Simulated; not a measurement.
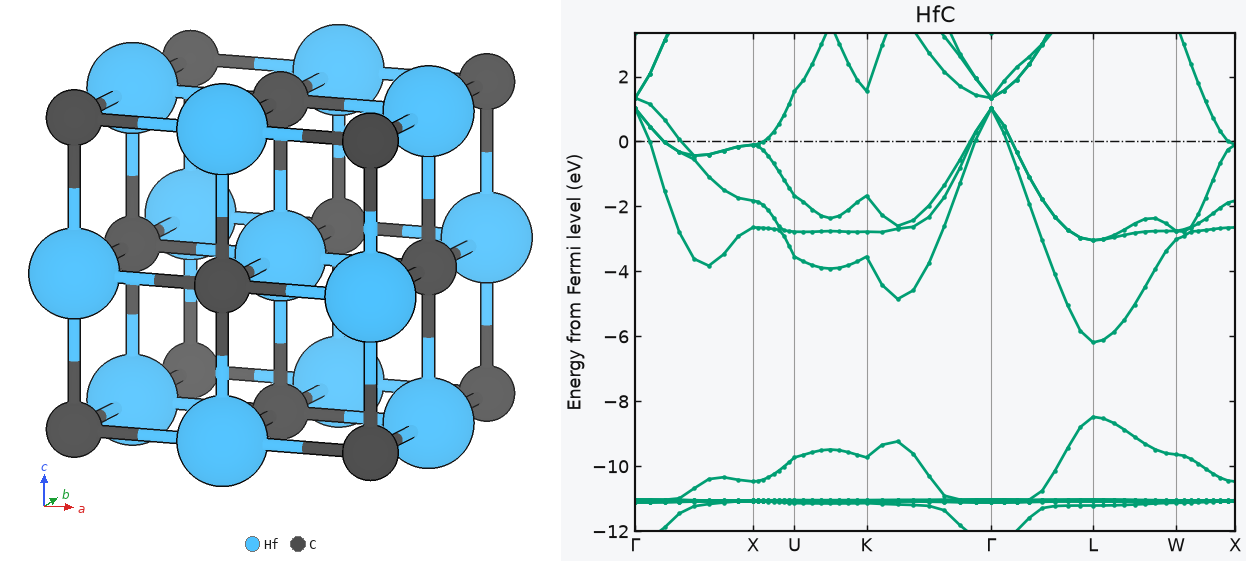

Band structure, beside the structure. Energies are counted from the Fermi level. The path runs straight from each named point to the next.

Calculation on HfC, space group Fm-3m, 2 atoms in the cell.

Computed with an electronic-structure code: DFT, PBE, PAW with the program's default frozen-core files, scalar-relativistic, no spin polarisation, 12×12×12 k mesh, 420 eV cutoff.

Metal, semiconductor or insulator?

A metal: 4 bands cross the Fermi level along this path.

On which lines of the path do bands cross the Fermi level?

Bands cross the Fermi level on Γ–X, X–U, K–Γ, Γ–L and W–X, and not on U–K and L–W.

Spin-orbit coupling is left out, which matters for Hf.

The run behind this (2 atoms in its input) needed 12 s of wall time on one thread (processor not recorded). The program was a development build.
